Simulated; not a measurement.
```cif
data_structure
_symmetry_space_group_name_H-M 'P 1'
_symmetry_Int_Tables_number 1
_cell_length_a 5.0355
_cell_length_b 5.0355
_cell_length_c 8.5652
_cell_angle_alpha 90.000
_cell_angle_beta 90.000
_cell_angle_gamma 120.000
_cell_volume 188.09
loop_
_atom_site_label
_atom_site_type_symbol
_atom_site_fract_x
_atom_site_fract_y
_atom_site_fract_z
_atom_site_occupancy
Si1 Si 0.66667 0.33333 0.93704 1
Si2 Si 0.66667 0.33333 0.56296 1
Si3 Si 0.33333 0.66667 0.06296 1
Si4 Si 0.33333 0.66667 0.43704 1
O1 O 0.00000 0.41318 0.00000 1
O2 O 0.41318 0.41318 0.50000 1
O3 O 0.58682 0.00000 0.50000 1
O4 O 0.58682 0.58682 0.00000 1
O5 O 0.00000 0.58682 0.50000 1
O6 O 0.66667 0.33333 0.75000 1
O7 O 0.33333 0.66667 0.25000 1
O8 O 0.41318 0.00000 0.00000 1
```

Space group P6₃22; a cell that goes back to a database of computed crystals (as listed there, or changed since), not necessarily the ambient phase; started from the database structure prototype, which need not be the ambient phase; computed pressure about −4 GPa in this cell.

Method: DFT, dielectric-dependent PBE0 (fraction 1/eps_inf of PBE), plane waves, PAW.

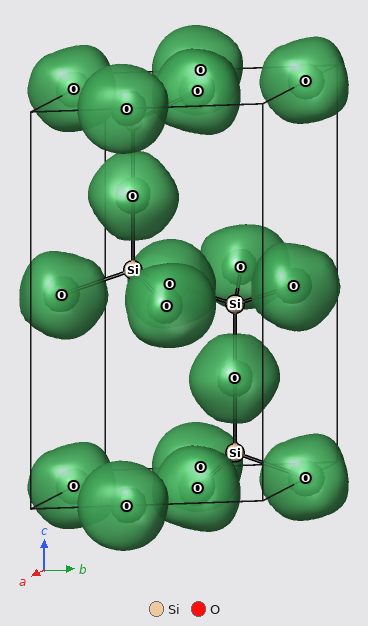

SiO2. Isosurface of the ELF at 0.7 (green), seen at an oblique angle. Core shells and regions of very low density are left out. Sticks mark near contacts.

Question: Where are the electrons localised?

Answer: The ELF exceeds this value in eight regions on O in which the atom's valence shell and bonds are merged, counted in one cell of 12 atoms. Regions shared between cells count once. Along the contacts the grid gives the following. Si–O (1.60 Å): the ELF peaks at about 0.85 between the atoms: a shared but strongly polarised pair.

Run time: the run behind this (12 atoms in its input) took 1.7 min on 8 threads (processor not recorded). Command: `dft run input.yaml --threads 8 --pin off --max-ram 20275MiB --backend cpu --events-out ev --progress --plain --runs-dir out`. The program was a development build.
